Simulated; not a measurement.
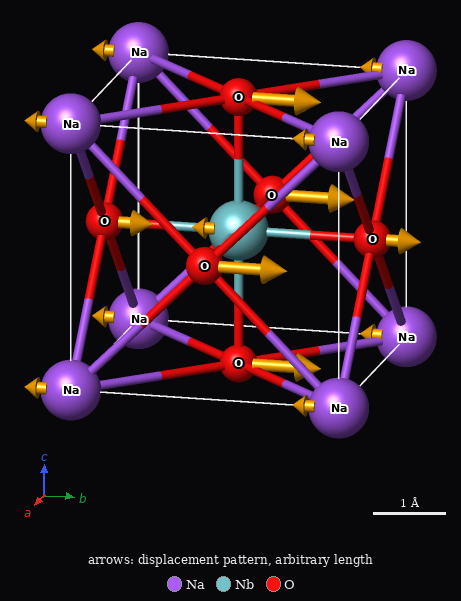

The lowest optical mode of crystalline NaNbO₃ relaxed at 18 GPa, space group Pm-3m (No. 221), at the zone centre. The orange arrows give the relative displacements of the atoms. Style: ball-and-stick. Shown: the cell of the calculation, slightly off an axis.

Theory: DFT PBE, scalar-relativistic, plane waves, PAW.

Input file:
```yaml
crystal:
  lattice:
    - [3.8681743036, 0.0, 0.0]
    - [0.0, 3.8681743036, 0.0]
    - [0.0, 0.0, 3.8681743036]
  atoms:
    - { symbol: Na, position: [0.0, 0.0, 0.0] }
    - { symbol: Nb, position: [0.5, 0.5, 0.5] }
    - { symbol: O, position: [0.5, 0.5, 0.0] }
    - { symbol: O, position: [0.0, 0.5, 0.5] }
    - { symbol: O, position: [0.5, 0.0, 0.5] }
basis:
  ecutwfc: 420
kpoints:
  mp_grid: { grid: [8, 8, 8] }
hamiltonian:
  xc: pbe
scf:
  occupations: { method: fixed }
output:
  eigenvalues: true
phonons:
  method: dfpt
  dielectric: true
  rigid_motions: translations
  eigenvectors: true
```

Run as
```bash
dft run input.yaml --threads 1 --pin off --max-ram 1228MiB --backend cpu --events-out ev --progress --plain --runs-dir out
```

Frequencies are those without the non-analytic (LO–TO) term.

Q: Is the structure stable against all modes at this point?

A: No. This is the T₁u mode (triply degenerate; one member of the set is drawn) at 159i cm⁻¹, the lowest optical level, infrared-active by symmetry. All motion is along b; the kinetic energy is shared as O 72 %, Nb 23 %, Na 5 %. The frequency is imaginary, so the structure is unstable against this distortion. Freezing in the drawn pattern lowers the space group from Pm-3m to P4mm (No. 99). Its infrared intensity is 150 (D/Å)²/amu for the set.

The PBE phonon run behind this took 7.8 min (wall time) on one thread of Arm Neoverse N1. The host was shared, so the time is rough. The program was a development build.
